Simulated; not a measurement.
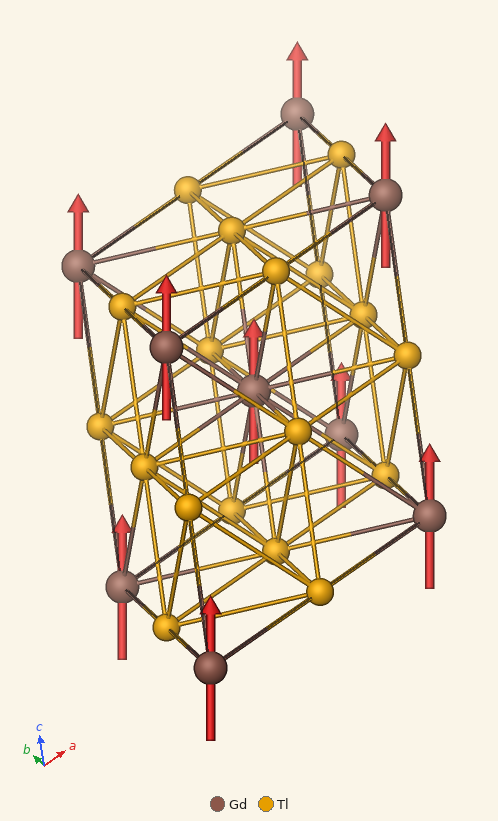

Ball-and-stick drawing of the structure, looking slightly off an axis. The lines enclose the simulation cell; boundary atoms appear with their images. Arrows are the site magnetic moments above 0.25 μB; longer means larger, and red and blue are up and down (without spin-orbit coupling the axis itself is arbitrary).

This is a metastable state, 1 meV/atom above the lowest found for GdTl3. Setup: unnamed code, DFT, PAW plane waves, r2SCAN; E_cut = 500 eV, a 4×4×4 mesh of k-points, Fermi-Dirac smearing of 0.011 eV, collinear spins.

> What is the magnetic arrangement?

Ferromagnetic (within this cell). Site moments: 2 Gd +7.2 μB. The net spin moment of the whole cell is 14.8 μB, including what lies between the atoms and on sites without an arrow.

Note that this is a structure as deposited in the Crystallography Open Database, scaled to 103.1 % of the listed volume, and that it hasn't been relaxed. The program was used for an electronic-structure calculation on it.

The run behind this (8 atoms in its input) took 43 s on one thread (processor not recorded). The program was a development build.
